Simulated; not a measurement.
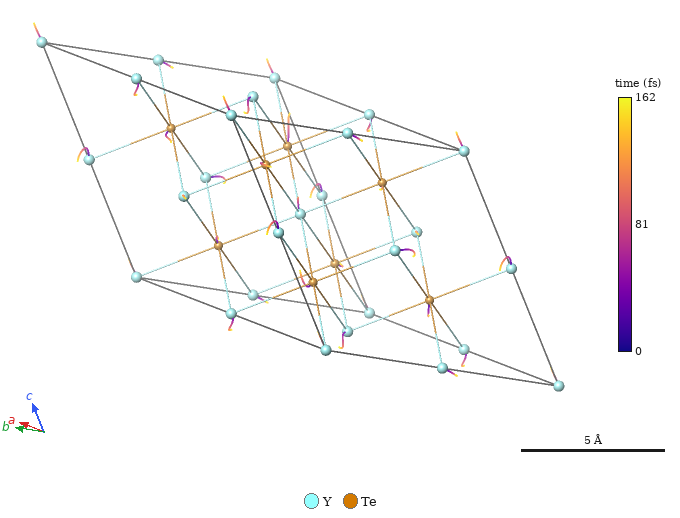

A Born-Oppenheimer molecular dynamics run of a 16-atom cell of YTe (set up in Fm-3m), 162 fs long. Lines trace each atom's path, coloured by time; spheres stand at the starting positions. Seen from a free direction in the reduced simulation cell.

The calculation used DFT PBE, scalar-relativistic, plane waves, PAW. Set-up: plane-wave cutoff 420 eV; k-point mesh 2 × 2 × 2; Fermi-Dirac smearing 0.224 eV; volume 1.1 times that of the reference cell; constant energy (NVE); velocities drawn for 2600 K; time step 3 fs.

Input file:
```yaml
crystal:
  lattice:
    - [0.0, 6.2917473037, -6.2917473037]
    - [-6.2917473037, 0.0, -6.2917473037]
    - [-6.2917473037, 6.2917473037, 0.0]
  atoms:
    - { symbol: "Y", position: [0.5, 0.5, 0.0] }
    - { symbol: "Y", position: [0.0, 0.5, 0.0] }
    - { symbol: "Y", position: [0.5, 0.0, 0.0] }
    - { symbol: "Y", position: [0.0, 0.0, 0.0] }
    - { symbol: "Y", position: [0.5, 0.5, 0.5] }
    - { symbol: "Y", position: [0.0, 0.5, 0.5] }
    - { symbol: "Y", position: [0.5, 0.0, 0.5] }
    - { symbol: "Y", position: [0.0, 0.0, 0.5] }
    - { symbol: Te, position: [0.75, 0.75, 0.25] }
    - { symbol: Te, position: [0.25, 0.75, 0.25] }
    - { symbol: Te, position: [0.75, 0.25, 0.25] }
    - { symbol: Te, position: [0.25, 0.25, 0.25] }
    - { symbol: Te, position: [0.75, 0.75, 0.75] }
    - { symbol: Te, position: [0.25, 0.75, 0.75] }
    - { symbol: Te, position: [0.75, 0.25, 0.75] }
    - { symbol: Te, position: [0.25, 0.25, 0.75] }
basis:
  ecutwfc: 420
kpoints:
  mp_grid: { grid: [2, 2, 2], shift: [0.5, 0.5, 0.5] }
hamiltonian:
  xc: pbe
scf:
  occupations: { method: fermi_dirac, width: 0.2241 }
  lower_state_search: "off"
  convergence: { dr2_threshold: 1.0e-07 }
output:
  forces: true
  stress: true
md:
  timestep: 3.0
  n_steps: 54
  ensemble: nve
  temperature: 2600.0
  initial_velocities: maxwell_boltzmann
  seed: 97021
```

Command:
```bash
dft run input.yaml --threads 4 --pin off --max-ram 5120MiB --backend cpu --events-out ev --progress --plain --runs-dir out
```

Q: What do the traces tell about the motion?

A: In the second half of the run the atoms are, in the root-mean-square, this far from where they began (common drift taken out): Y 0.60 Å, Te 0.53 Å. The run lasts only 162 fs, too short to tell vibration from diffusion. Over the second half the temperature averages 1099 K (spread ±177 K). The first frame carries almost no forces, so kinetic energy first flows into potential energy: the temperature drops from 2600 to 1271 K within 57 fs, and without a thermostat its mean stays below the start. The potential energy still changes at the end, so equilibrium isn't shown. The potential energy in the second half lies on average 182 meV per atom above the first frame. The mean pressure there is 0.4 GPa.

The run took roughly 9 core-minutes on a shared host.
